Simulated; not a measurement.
# Nb2N: a line through a two-coordinate scan

Aim: follow the energy of Nb2N (P-3m1, No. 164; 3 atoms in the cell) along one coordinate, lattice constant c, with the other held at lattice constant a (and b) = 3.141 Å.

Program: an electronic-structure code. Level of theory: DFT PBE, scalar-relativistic, plane waves, PAW. These are calculated values, not measurements.

18 further runs of the same task are left out: 18 set aside as unsound or not needed. Runs told in other sessions of the task aren't counted.

## (1) The structure to begin with

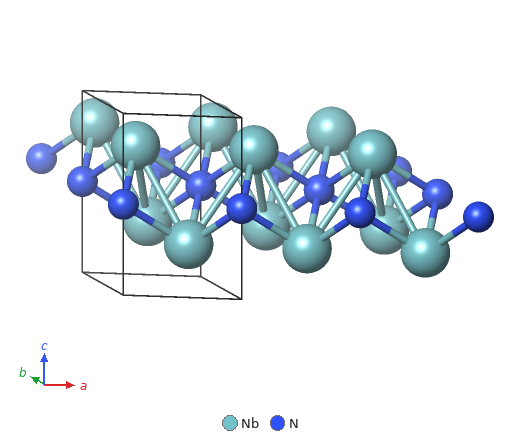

The starting structure, seen slightly off an axis (niobium teal, nitrogen blue). 3×2×1 cells are drawn. Atoms on the faces are drawn again on the opposite ones.

Coordinates:

```cif
data_structure
_symmetry_space_group_name_H-M 'P 1'
_symmetry_Int_Tables_number 1
_cell_length_a 3.1409
_cell_length_b 3.1409
_cell_length_c 4.8455
_cell_angle_alpha 90.000
_cell_angle_beta 90.000
_cell_angle_gamma 120.000
_cell_volume 41.40
loop_
_atom_site_label
_atom_site_type_symbol
_atom_site_fract_x
_atom_site_fract_y
_atom_site_fract_z
_atom_site_occupancy
Nb1 Nb 0.66667 0.33333 0.25339 1
Nb2 Nb 0.33333 0.66667 0.74661 1
N1 N 0.00000 0.00000 0.50000 1
```

It goes back to an entry of the Materials Project, which need not be the stable form.

It is the result of an earlier relaxation at this level (volume 13.80 Å³/atom; gap on the mesh: none (metal)).

## (2) What is varied

The energy is mapped over the lattice constants a and c of the conventional cell.

The axes are (1) lattice constant a (and b): 7 values from 2.921 to 3.361 Å; (2) lattice constant c: 7 values from 4.603 to 5.088 Å.

Nothing else is relaxed (fractional coordinates fixed). Energies count from the relaxed crystal. Points are written as (first, second).

## (3) The run at (3.141 Å, 4.603 Å)

The input, input.yaml:

```yaml
crystal:
  lattice:
    - [3.1408875991, 0.0, 0.0]
    - [-1.5704437995, 2.7200884513, 0.0]
    - [0.0, 0.0, 4.6032]
  atoms:
    - { symbol: Nb, position: [0.6666666667, 0.3333333333, 0.253392101] }
    - { symbol: Nb, position: [0.3333333333, 0.6666666667, 0.746607899] }
    - { symbol: "N", position: [0.0, 0.0, 0.5] }
basis:
  ecutwfc: 520.0
kpoints:
  mp_grid: { grid: [15, 15, 8] }
hamiltonian:
  xc: pbe
  pseudopotentials: { kind: paw, paw: { folder: soft_1 } }
scf:
  occupations: { method: gaussian, width: 0.15 }
output:
  forces: true
  stress: true
  eigenvalues: true
```

Run with:

```sh
$ dft run input.yaml --threads 2 --pin off --max-ram 4096MiB --backend cpu --events-out ev --progress --plain --runs-dir out
```

The program printed:

```text
Warning: RAYON_NUM_THREADS=2 ignored (pool sized by the plan → 2); use --threads N
Engine: dft, aarch64-unknown-linux-gnu
Pseudopotentials: kind: paw
Pseudopotential: Nb, paw, valence charge 13, recommended cutoff 420 eV (normal), <dir>
Pseudopotential: N, paw, valence charge 5, recommended cutoff 420 eV (normal), <dir>
Functional definition: PBE
  parameter kappa = 0.804
  parameter beta = 0.06672455060314922
  exchange = pbe_x(kappa = kappa, mu = beta*pi^2/3)
  correlation = pbe_c(beta = beta)
Crystal: 3 atoms, lattice volume = 39.327 Å³
Basis set: ecut = 520 eV, 1079 PW (Γ), exchange–correlation on 48×48×72 points (8 copies of the dense FFT grid, shifted against one another)
Bands: 20, of which v1, the nominal top of the filled ones, is band 16 counted from 1 (15 counted from 0)
Symmetry: 12 space group operations
Space group: P-3m1 (ITA 164), of the structure as read, at distance tolerance 3.4e-5 Å
k-points: 192 of 1800
Non-local potential: Nb, projectors of the file, l = 0: 3, l = 1: 2, l = 2: 2, l = 3: 1
Non-local potential: N, projectors of the file, l = 0: 2, l = 1: 2, l = 2: 1
PAW form: soft (Blöchl's): semilocal exchange-correlation on the pseudo side does not see the compensation charge
PAW one-centre angular grid: Nb, 590 points (default); XC on 64 Gauss nodes
PAW one-centre angular grid: N, 110 points (default); XC on 64 Gauss nodes
Initial density: superposition of atomic densities (chi_scale 0.1, normalization cell, long waves kept (reshape's long-wave potential 0.04 eV rms))
Initial wavefunctions: pseudopotential atomic-orbital guess
Functional: x = pbe(κ = 0.804, μ = 0.2195149727645171), c = pbe(β = 0.06672455060314922)
SCF iter   1: F=—  HF=-9491.973104 eV  |F-HF|=—  |Δ(HF+E_count)|=         —  Δρ=7.89e-2  dr2=3.40e0  ethr=3.10e-3  ⟨swp⟩=5.0  Hψ=15853  notcnv=0
preconditioner: auto → none  [metal: Δε(μ)=0.010 eV  Ē_g=8.181 eV  σ=0.150 eV  W_gap=0.04  n_scr=8 (ndim 8)  ℏωp=22.9 eV  f_vac=0.000  D(μ)=0.95/eV (n_scr^D=2)  sad-step TF]
SCF iter   2: F=—  HF=-9491.298050 eV  |F-HF|=—  |Δ(HF+E_count)|=   6.75e-1  Δρ=4.68e-2  dr2=1.20e0  ethr=3.10e-3  ⟨swp⟩=2.8  Hψ=8042  notcnv=0  defer=42
SCF iter   3: F=—  HF=-9490.975331 eV  |F-HF|=—  |Δ(HF+E_count)|=   3.23e-1  Δρ=1.02e-2  dr2=1.21e-1  ethr=3.10e-3  ⟨swp⟩=3.2  Hψ=7498  notcnv=0  defer=42
SCF iter   4: F=—  HF=-9490.948198 eV  |F-HF|=—  |Δ(HF+E_count)|=   2.71e-2  Δρ=3.09e-3  dr2=7.54e-3  ethr=3.90e-4  ⟨swp⟩=2.0  Hψ=6844  notcnv=0  defer=48
SCF iter   5: F=—  HF=-9490.946911 eV  |F-HF|=—  |Δ(HF+E_count)|=   1.29e-3  Δρ=6.88e-4  dr2=1.16e-4  ethr=2.43e-5  ⟨swp⟩=2.1  Hψ=5399  notcnv=0  defer=48
SCF iter   6: F=—  HF=-9490.946961 eV  |F-HF|=—  |Δ(HF+E_count)|=   5.05e-5  Δρ=1.39e-4  dr2=2.38e-6  ethr=3.75e-7  ⟨swp⟩=2.2  Hψ=5560  notcnv=0  defer=48
SCF iter   7: F=—  HF=-9490.946973 eV  |F-HF|=—  |Δ(HF+E_count)|=   1.19e-5  Δρ=2.03e-5  dr2=3.94e-8  ethr=3.23e-10  ⟨swp⟩=5.3  Hψ=20129  notcnv=0
SCF iter   8: F=-9490.946973 eV  HF=-9490.946973 eV  |F-HF|=4.38e-10  |Δ(HF+E_count)|=   5.17e-8  Δρ=2.22e-6  dr2=5.92e-10  ethr=1.27e-10  ⟨swp⟩=2.3  Hψ=11859  notcnv=0
SCF 1 converged in 8 iterations: F = -9490.946973 eV  dr2 = 5.92e-10
SCF converged after 8 iterations
Free energy (F): -9490.946973 eV
Harris-Foulkes:  -9490.946973 eV  (|F-HF|=4.38e-10)
Internal energy: -9490.935404 eV  (E = F + TS)
E sigma→0 (E₀):  -9490.941189 eV
Entropy (-TS):   -0.011569 eV (-3.856 meV/atom)
Fermi energy:    19.169035 eV
--- Per-component energies (eV) ---
  E_band       = -86.936243
  E_kinetic    = 880.790813
  E_local      = -1412.104262  (includes V_loc(G=0)·N_el)
  E_nonlocal   = 221.850802
  E_hartree    = 478.791243
  E_xc         = -393.624335
  E_vxc        = -480.383745  (∫ρ·V_xc dr)
  E_paw        = -6291.722706  (= ΣΔE_a)
  E_vpaw       = -254.672324  (= ΣTr[D̂ρ^β])
  E_aug_tail   = 0.000020  (compensation charges beyond the density's cutoff)
  E_ewald      = -2974.916979
  E_smearing   = -0.011569  (= −TS)
  E_closure    = -0.000000  (closes the sum)
  Σ components = -9490.946973   (vs F -9490.946973, Δ=0.00e0)
--- Forces (eV/Å), atoms counted from 1 ---
  atom   1  Nb    -0.00000000     0.00000000    -0.12474435
  atom   2  Nb    -0.00000000     0.00000000     0.12474435
  atom   3  N      0.00000000     0.00000000     0.00000000
  max |Σ_I F_I| component: 1.11e-16 eV/Å
--- Stress (GPa, compression-positive) ---
       10.391206       0.000000       0.000000
        0.000000      10.391206       0.000000
        0.000000       0.000000      22.885704
  P = ⅓ Tr σ = 14.5560 GPa (145.560 kbar)
--- Band table (eV; the first three rows and the last of 192) ---
  k-point 0: bands = ["-36.2104", "-35.9531", "-12.9774", "-12.0245", "-12.0245", "-11.8091", "-11.8091", "-11.5335", "2.8011", "11.6343", "12.9883", "12.9883", "16.0854", "18.7866", "18.7866", "19.1390", "19.1390", "19.2824", "19.9206", "20.5485"]
  k-point 1: bands = ["-36.2012", "-35.9627", "-12.9294", "-12.0164", "-12.0164", "-11.8174", "-11.8174", "-11.5911", "2.8311", "11.6056", "12.9560", "12.9560", "16.2188", "18.5856", "18.5856", "18.9099", "19.3162", "19.3162", "20.3334", "20.8492"]
  k-point 2: bands = ["-36.1751", "-35.9899", "-12.7928", "-11.9934", "-11.9934", "-11.8407", "-11.8407", "-11.7507", "2.9038", "11.5365", "12.8818", "12.8818", "16.5850", "18.2119", "18.2119", "18.4303", "19.8680", "19.8680", "20.8859", "21.4194"]
  k-point 191: bands = ["-35.9941", "-35.9941", "-12.7019", "-12.7019", "-12.5646", "-12.3319", "-11.7589", "-11.7589", "3.2444", "12.4185", "12.4185", "13.4189", "17.3615", "17.8207", "17.8207", "19.5598", "19.5598", "19.5675", "23.1116", "23.1116"]
```

It took 11 s on 2 threads of Arm Neoverse N1, shared host; peak memory 0.42 GiB.

That is 47 meV/atom from the zero.

## (4) The run at (3.141 Å, 4.684 Å)

input.yaml: that of step 3 with these lines changed.

```diff
@@ -4,3 +4,3 @@
     - [-1.5704437995, 2.7200884513, 0.0]
-    - [0.0, 0.0, 4.6032]
+    - [0.0, 0.0, 4.684]
   atoms:
@@ -22 +22,5 @@
   eigenvalues: true
+  write_density: true
+  write_potential: true
+  elf: true
+  volumetric_format: npy
```

Run with:

```sh
$ dft run input.yaml --threads 2 --pin off --max-ram 4096MiB --backend cpu --events-out ev --progress --plain --runs-dir out
```

The program printed:

```text
Warning: RAYON_NUM_THREADS=2 ignored (pool sized by the plan → 2); use --threads N
[... 9 set-up lines as earlier in the session ...]
Crystal: 3 atoms, lattice volume = 40.018 Å³
Basis set: ecut = 520 eV, 1091 PW (Γ), exchange–correlation on 48×48×72 points (8 copies of the dense FFT grid, shifted against one another)
Bands: 20, of which v1, the nominal top of the filled ones, is band 16 counted from 1 (15 counted from 0)
[... 2 set-up lines as earlier in the session ...]
k-points: 192 of 1800
[... 8 set-up lines as earlier in the session ...]
SCF iter   1: F=—  HF=-9492.103063 eV  |F-HF|=—  |Δ(HF+E_count)|=         —  Δρ=7.85e-2  dr2=3.55e0  ethr=3.10e-3  ⟨swp⟩=5.0  Hψ=15740  notcnv=0
preconditioner: auto → none  [metal: Δε(μ)=0.025 eV  Ē_g=8.090 eV  σ=0.150 eV  W_gap=0.10  n_scr=8 (ndim 8)  ℏωp=22.7 eV  f_vac=0.000  D(μ)=1.02/eV (n_scr^D=2)  sad-step TF]
SCF iter   2: F=—  HF=-9491.399838 eV  |F-HF|=—  |Δ(HF+E_count)|=   7.03e-1  Δρ=4.66e-2  dr2=1.28e0  ethr=3.10e-3  ⟨swp⟩=2.9  Hψ=8147  notcnv=0  defer=41
SCF iter   3: F=—  HF=-9491.063254 eV  |F-HF|=—  |Δ(HF+E_count)|=   3.37e-1  Δρ=1.12e-2  dr2=1.53e-1  ethr=3.10e-3  ⟨swp⟩=3.1  Hψ=7663  notcnv=0  defer=41
SCF iter   4: F=—  HF=-9491.028270 eV  |F-HF|=—  |Δ(HF+E_count)|=   3.50e-2  Δρ=3.09e-3  dr2=7.22e-3  ethr=4.94e-4  ⟨swp⟩=2.0  Hψ=6832  notcnv=0  defer=46
SCF iter   5: F=—  HF=-9491.027179 eV  |F-HF|=—  |Δ(HF+E_count)|=   1.09e-3  Δρ=6.79e-4  dr2=1.03e-4  ethr=2.33e-5  ⟨swp⟩=2.0  Hψ=5377  notcnv=0  defer=46
SCF iter   6: F=—  HF=-9491.027237 eV  |F-HF|=—  |Δ(HF+E_count)|=   5.81e-5  Δρ=1.40e-4  dr2=2.15e-6  ethr=3.33e-7  ⟨swp⟩=2.5  Hψ=6347  notcnv=0  defer=46
SCF iter   7: F=—  HF=-9491.027254 eV  |F-HF|=—  |Δ(HF+E_count)|=   1.72e-5  Δρ=1.92e-5  dr2=3.77e-8  ethr=3.23e-10  ⟨swp⟩=8.1  Hψ=28453  notcnv=0
SCF iter   8: F=-9491.027254 eV  HF=-9491.027254 eV  |F-HF|=4.47e-10  |Δ(HF+E_count)|=   5.00e-8  Δρ=2.18e-6  dr2=5.73e-10  ethr=1.22e-10  ⟨swp⟩=5.2  Hψ=21383  notcnv=0
SCF 1 converged in 8 iterations: F = -9491.027254 eV  dr2 = 5.73e-10
SCF converged after 8 iterations
Free energy (F): -9491.027254 eV
Harris-Foulkes:  -9491.027254 eV  (|F-HF|=4.47e-10)
Internal energy: -9491.014838 eV  (E = F + TS)
E sigma→0 (E₀):  -9491.021046 eV
Entropy (-TS):   -0.012417 eV (-4.139 meV/atom)
Fermi energy:    18.820723 eV
--- Per-component energies (eV) ---
  E_band       = -98.137703
  E_kinetic    = 878.437900
  E_local      = -1435.898666  (includes V_loc(G=0)·N_el)
  E_nonlocal   = 221.709361
  E_hartree    = 485.700128
  E_xc         = -392.909019
  E_vxc        = -479.423983  (∫ρ·V_xc dr)
  E_paw        = -6291.513998  (= ΣΔE_a)
  E_vpaw       = -254.362627  (= ΣTr[D̂ρ^β])
  E_aug_tail   = 0.000019  (compensation charges beyond the density's cutoff)
  E_ewald      = -2956.540562
  E_smearing   = -0.012417  (= −TS)
  E_closure    = 0.000000  (closes the sum)
  Σ components = -9491.027254   (vs F -9491.027254, Δ=0.00e0)
--- Forces (eV/Å), atoms counted from 1 ---
  atom   1  Nb     0.00000000     0.00000000    -0.09992943
  atom   2  Nb    -0.00000000    -0.00000000     0.09992943
  atom   3  N      0.00000000     0.00000000     0.00000000
  max |Σ_I F_I| component: 1.85e-17 eV/Å
--- Stress (GPa, compression-positive) ---
        6.627532       0.000000       0.000000
        0.000000       6.627532      -0.000000
        0.000000      -0.000000      14.536552
  P = ⅓ Tr σ = 9.2639 GPa (92.639 kbar)
--- Band table (eV; the first three rows and the last of 192) ---
  k-point 0: bands = ["-36.6035", "-36.3769", "-13.3181", "-12.4077", "-12.4077", "-12.2194", "-12.2194", "-11.9827", "2.4728", "11.3534", "12.7595", "12.7595", "15.6651", "18.4693", "18.4693", "18.7422", "18.8250", "18.8250", "19.5578", "20.1469"]
  k-point 1: bands = ["-36.5954", "-36.3854", "-13.2737", "-12.4006", "-12.4006", "-12.2266", "-12.2266", "-12.0354", "2.5000", "11.3215", "12.7305", "12.7305", "15.7961", "18.2733", "18.2733", "18.4245", "19.0061", "19.0061", "19.9118", "20.4179"]
  k-point 2: bands = ["-36.5724", "-36.4092", "-13.1472", "-12.3805", "-12.3805", "-12.2470", "-12.2470", "-12.1818", "2.5661", "11.2455", "12.6635", "12.6635", "16.1546", "17.9250", "17.9250", "17.9676", "19.5274", "19.5274", "20.4332", "20.9364"]
  k-point 191: bands = ["-36.4036", "-36.4036", "-13.0522", "-13.0522", "-12.9395", "-12.7274", "-12.1961", "-12.1961", "2.9171", "12.0825", "12.0825", "13.0869", "16.9965", "17.4590", "17.4590", "19.1869", "19.2448", "19.2448", "22.6825", "22.6825"]
```

Run time: 15 s. Hardware: 2 threads of Arm Neoverse N1, shared host; peak memory 0.43 GiB.

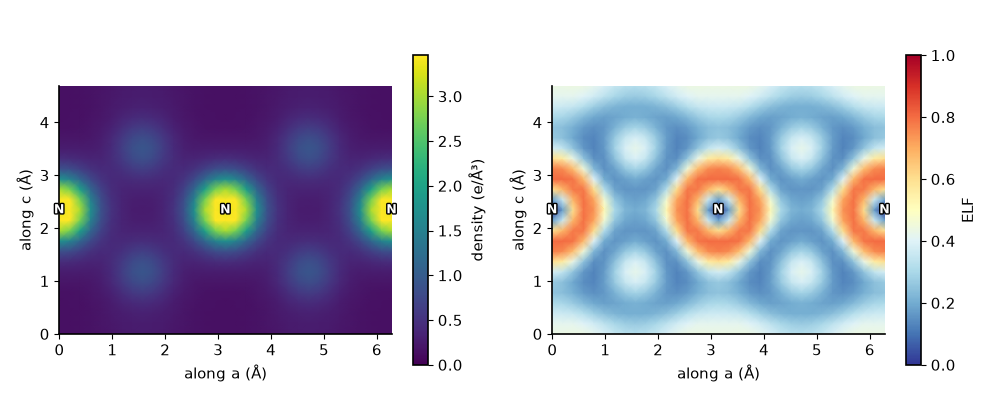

Density (left) and ELF (right) in a lattice plane of the grid's cell (edges 3.14 and 4.68 Å, at 0.000 of the third edge), which holds N. Only atoms in the plane are labelled. Both are smooth fields of the valence electrons: close to the nuclei they are not physical.

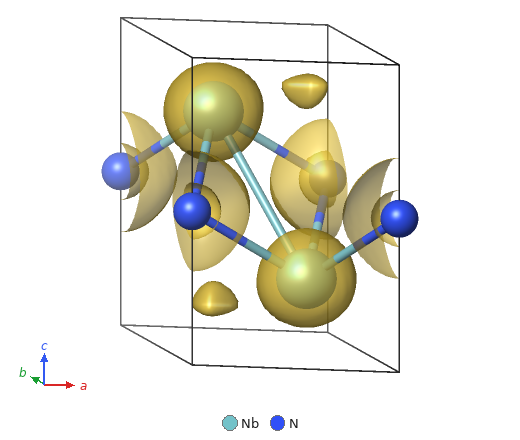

Surface of ELF = 0.66, drawn in one cell.

Maxima of ELF outside the ion cores: 0.80 in the shell around N, 0.6 Å from N; 0.72 between the atoms, 1.8 Å from Nb.

On the map this point reads 20 meV/atom.

## (5) Changing settings: ecutwfc 44.1 Ry, pseudopotentials.kind nc, pseudopotentials.accuracy standard, folder left out

input.yaml: that of step 4 with these lines changed.

```diff
@@ -10,3 +10,3 @@
 basis:
-  ecutwfc: 520.0
+  ecutwfc: "44.1 Ry"
 kpoints:
@@ -15,3 +15,3 @@
   xc: pbe
-  pseudopotentials: { kind: paw, paw: { folder: soft_1 } }
+  pseudopotentials: { kind: nc, accuracy: standard }
 scf:
@@ -20,7 +20,3 @@
   forces: true
+  eigenvalues: true
   stress: true
-  eigenvalues: true
-  write_density: true
-  write_potential: true
-  elf: true
-  volumetric_format: npy
```

Run with:

```sh
$ dft run input.yaml --threads 2 --pin off --max-ram 4096MiB --backend cpu --events-out ev --progress --plain --runs-dir out
```

The program printed:

```text
Warning: basis.ecutwfc = 600.0110667240353 eV is below the records' recommended 1142.878222 eV, and the density's cutoff is lower with it unless basis.ecutrho_ratio is high enough to keep the records' density cutoff: compare with a run at a higher cutoff
Warning: RAYON_NUM_THREADS=2 ignored (pool sized by the plan → 2); use --threads N
[... 1 set-up line as earlier in the session ...]
Pseudopotentials: kind: nc
Pseudopotential: Nb, nc, valence charge 13, recommended cutoff 1115.666836 eV (normal), Nb.nc.paw (PseudoDojo's, or run here from an input of PseudoDojo's; its table is named by hamiltonian.pseudopotentials.accuracy)
Pseudopotential: N, nc, valence charge 5, recommended cutoff 1142.878222 eV (normal), N.nc.paw (PseudoDojo's, or run here from an input of PseudoDojo's; its table is named by hamiltonian.pseudopotentials.accuracy)
[... 5 set-up lines as earlier in the session ...]
Crystal: 3 atoms, lattice volume = 40.018 Å³
Basis set: ecut = 600.0110667240353 eV, 1351 PW (Γ), exchange–correlation on 54×54×80 points (8 copies of the dense FFT grid, shifted against one another)
Bands: 20, of which v1, the nominal top of the filled ones, is band 16 counted from 1 (15 counted from 0)
[... 2 set-up lines as earlier in the session ...]
k-points: 192 of 1800
Non-local potential: Nb, projectors of the file, l = 0: 2, l = 1: 2, l = 2: 2
Non-local potential: N, projectors of the file, l = 0: 2, l = 1: 2
[... 3 set-up lines as earlier in the session ...]
SCF iter   1: F=—  HF=-3672.305867 eV  |F-HF|=—  |Δ(HF+E_count)|=         —  Δρ=8.01e-2  dr2=3.50e0  ethr=3.10e-3  ⟨swp⟩=6.0  Hψ=18179  notcnv=0
preconditioner: auto → none  [metal: Δε(μ)=0.015 eV  Ē_g=8.061 eV  σ=0.150 eV  W_gap=0.06  n_scr=8 (ndim 8)  ℏωp=22.7 eV  f_vac=0.000  D(μ)=1.01/eV (n_scr^D=2)  sad-step TF]
SCF iter   2: F=—  HF=-3671.601278 eV  |F-HF|=—  |Δ(HF+E_count)|=   7.05e-1  Δρ=4.53e-2  dr2=1.27e0  ethr=3.10e-3  ⟨swp⟩=2.9  Hψ=8348  notcnv=0  defer=43
SCF iter   3: F=—  HF=-3671.898099 eV  |F-HF|=—  |Δ(HF+E_count)|=   2.97e-1  Δρ=6.48e-2  dr2=3.00e0  ethr=3.10e-3  ⟨swp⟩=4.4  Hψ=9725  notcnv=0  defer=43  recentre
SCF iter   4: F=—  HF=-3671.246477 eV  |F-HF|=—  |Δ(HF+E_count)|=   6.52e-1  Δρ=5.87e-3  dr2=5.78e-3  ethr=3.10e-3  ⟨swp⟩=3.0  Hψ=8285  notcnv=0  defer=43
SCF iter   5: F=—  HF=-3671.247022 eV  |F-HF|=—  |Δ(HF+E_count)|=   5.45e-4  Δρ=1.31e-3  dr2=1.88e-4  ethr=1.86e-5  ⟨swp⟩=2.8  Hψ=7768  notcnv=0  defer=43
SCF iter   6: F=—  HF=-3671.247056 eV  |F-HF|=—  |Δ(HF+E_count)|=   3.39e-5  Δρ=2.62e-4  dr2=6.91e-6  ethr=6.06e-7  ⟨swp⟩=2.3  Hψ=6044  notcnv=0  defer=43
SCF iter   7: F=—  HF=-3671.247021 eV  |F-HF|=—  |Δ(HF+E_count)|=   3.48e-5  Δρ=3.79e-5  dr2=4.29e-7  ethr=2.23e-8  ⟨swp⟩=2.2  Hψ=6209  notcnv=0  defer=43
SCF iter   8: F=-3671.247021 eV  HF=-3671.247021 eV  |F-HF|=1.26e-9  |Δ(HF+E_count)|=   3.99e-8  Δρ=7.32e-6  dr2=5.46e-9  ethr=3.23e-10  ⟨swp⟩=8.3  Hψ=20878  notcnv=0
SCF 1 converged in 8 iterations: F = -3671.247021 eV  dr2 = 5.46e-9
SCF converged after 8 iterations
Free energy (F): -3671.247021 eV
Harris-Foulkes:  -3671.247021 eV  (|F-HF|=1.26e-9)
Internal energy: -3671.234535 eV  (E = F + TS)
E sigma→0 (E₀):  -3671.240778 eV
Entropy (-TS):   -0.012486 eV (-4.162 meV/atom)
Fermi energy:    19.004155 eV
--- Per-component energies (eV) ---
  E_band       = -91.957181
  E_kinetic    = 1172.336646
  E_local      = -1954.604200  (includes V_loc(G=0)·N_el)
  E_nonlocal   = 403.285603
  E_hartree    = 459.330767
  E_xc         = -795.042789
  E_vxc        = -631.636798  (∫ρ·V_xc dr)
  E_ewald      = -2956.540562
  E_smearing   = -0.012486  (= −TS)
  E_closure    = -0.000000  (closes the sum)
  Σ components = -3671.247021   (vs F -3671.247021, Δ=0.00e0)
--- Forces (eV/Å), atoms counted from 1 ---
  atom   1  Nb     0.00000000     0.00000000    -0.07593615
  atom   2  Nb    -0.00000000    -0.00000000     0.07593615
  atom   3  N      0.00000000     0.00000000     0.00000000
  max |Σ_I F_I| component: 1.48e-16 eV/Å
--- Stress (GPa, compression-positive) ---
        6.673012       0.000000       0.000000
        0.000000       6.673012       0.000000
        0.000000       0.000000      14.428379
  P = ⅓ Tr σ = 9.2581 GPa (92.581 kbar)
--- Band table (eV; the first three rows and the last of 192) ---
  k-point 0: bands = ["-36.4868", "-36.2663", "-13.0772", "-12.1583", "-12.1583", "-11.9597", "-11.9597", "-11.7007", "2.5740", "11.5350", "12.9238", "12.9238", "15.8653", "18.6488", "18.6488", "18.9222", "19.0032", "19.0032", "19.7583", "20.3259"]
  k-point 1: bands = ["-36.4814", "-36.2672", "-13.0272", "-12.1304", "-12.1304", "-11.9679", "-11.9679", "-11.7678", "2.6022", "11.5012", "12.9005", "12.9005", "15.9972", "18.4524", "18.4524", "18.6047", "19.1840", "19.1840", "20.1134", "20.5977"]
  k-point 2: bands = ["-36.4580", "-36.2874", "-12.8858", "-12.1056", "-12.1056", "-11.9897", "-11.9897", "-11.9105", "2.6786", "11.4248", "12.8355", "12.8355", "16.3599", "18.1042", "18.1042", "18.1536", "19.7064", "19.7064", "20.6543", "21.1160"]
  k-point 191: bands = ["-36.2917", "-36.2917", "-12.8094", "-12.8094", "-12.6849", "-12.4721", "-11.9268", "-11.9268", "3.0168", "12.2607", "12.2607", "13.2625", "17.1834", "17.6576", "17.6576", "19.3657", "19.4346", "19.4346", "22.8648", "22.8648"]
```

Run time: 12 s. Hardware: 2 threads of Arm Neoverse N1, shared host; peak memory 0.39 GiB.

| run | ending | energy change | pressure (GPa) | gap (eV) | force (eV/Å) | cycles | time |
| --- | --- | --- | --- | --- | --- | --- | --- |
| step 4 | converged | - | 9.3 | 0.00 | 0.10 | 8 | 15 s |
| variant | converged | not comparable | 9.3 | 0.00 | 0.08 | 8 | 12 s |

A change of potentials puts the total energy on another scale; the largest force goes from 0.10 to 0.08 eV/Å. The cutoff changed too. The cutoff is under what these potentials recommend, as the log warns, so basis error is mixed in.

[end of part 1 of 2]
